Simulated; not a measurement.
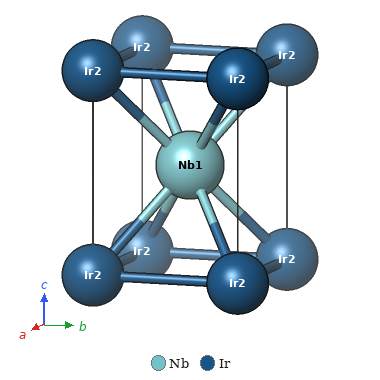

The system is NbIr (P4/mmm, No. 123; 2 atoms in the cell); the picture shows the reference structure. The cell is strained homogeneously, by one strain along x and y and another along z, with fractional coordinates fixed (x along [1 0 0], z along [0 0 1] of the conventional cell). First axis: strain along x and y. Second axis: strain along z. The scan uses a 5 × 5 grid. Points are written as (first, second). Energies: meV/atom, counted from the lowest grid point. The reference cell is the one listed in the database, not relaxed at this level. These are results of DFT PBE, scalar-relativistic, plane waves, PAW, not measurements. Settings: cutoff 420 eV, k-mesh 16×16×12 in the order of the run's cell vectors, gaussian smearing 0.15 eV, no spin polarisation.

Its coordinates:

```xyz
2
Lattice="2.8480 0.0000 0.0000 0.0000 2.8480 0.0000 0.0000 0.0000 3.8630" Properties=species:S:1:pos:R:3 pbc="T T T"
Nb    1.4240    1.4240    1.9315
Ir    0.0000    0.0000    0.0000
```

Range: strain along x and y from −8 to 8 %; strain along z from −8 to 8 %.

**What landscape does the calculation give?**

The lowest grid point is at (0 %, 0 %). The bottom of the well lies between grid points, at about (1 %, 1 %), about 9.2 meV/atom lower on the interpolated surface. No other kind of well shows on this grid. The highest grid point, (−8 %, −8 %), lies 1213 meV/atom above the lowest. Round the minimum the valley is strongly tilted: raising strain along x and y shifts the best value of strain along z downwards (coupling k₁₂/√(k₁₁k₂₂) about 0.6).

```
strain along z ↓, strain along x and y →    −8   −4    0    4    8
                                       8   350   96   70  206  455
                                       4   423   94    7   96  313
                                       0   578  160    0   35  211
                                      −4   835  308   67   37  160
                                      −8  1213  565  226  115  170
```

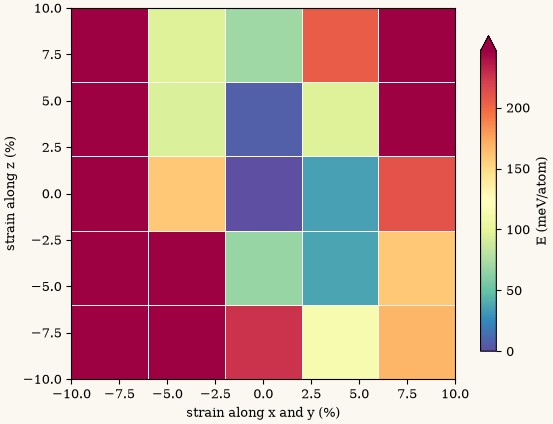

The picture shows one coloured cell a grid point, one colour for all values above the top of the scale.
